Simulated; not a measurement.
System BiPbBrO2 (space group I4mm, No. 107); source of the atomic positions: the input geometry of an electronic-structure calculation (not necessarily at equilibrium).

```xyz
10
Lattice="4.0099 0.0000 0.0000 0.0000 4.0099 0.0000 0.0000 0.0000 13.1932" Properties=species:S:1:pos:R:3 pbc="T T T"
Bi    0.0000    0.0000    4.4914
Pb    2.0050    2.0050    2.0077
Br    2.0050    2.0050    6.5181
O     0.0000    2.0050    3.3863
O     2.0050    0.0000    3.3863
Bi    2.0050    2.0050   11.0880
Pb    0.0000    0.0000    8.6042
Br    0.0000    0.0000   13.1147
O     2.0050    0.0000    9.9829
O     0.0000    2.0050    9.9829
```

Bonds are taken as Bi–Br below 3.9 Å, Bi–O below 2.6 Å, Br–Pb below 4 Å and O–Pb below 2.7 Å. The graph is simplified in the usual way: terminal and isolated atoms are pruned, two-connected atoms become edges.

What net does this leave?

The result is a trinodal (4,8,8)-connected, three-periodic net: O is a 4-connected node; Bi and Pb are 8-connected nodes; Br is an 8-connected node, in the ratio 2:2:1. It is a single net, without interpenetration.

| node | links | point symbol | coordination sequence |
| --- | --- | --- | --- |
| O | 4 | 4⁶ | 4 20 44 118 |
| Bi and Pb | 8 | 4¹⁸·6¹⁰ | 8 21 65 76 |
| Br | 8 | 4²⁰·6⁸ | 8 32 42 104 |

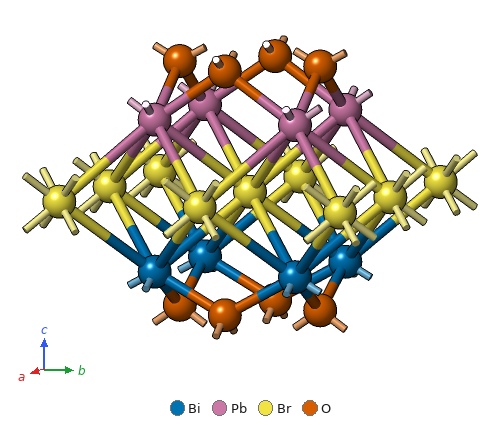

Nodes are coloured by element. Short stubs are edges that leave the cut-out.

Cost: the LDA single point behind this (5 atoms in its input) took 29 s on one thread (processor not recorded). The program was a development build.
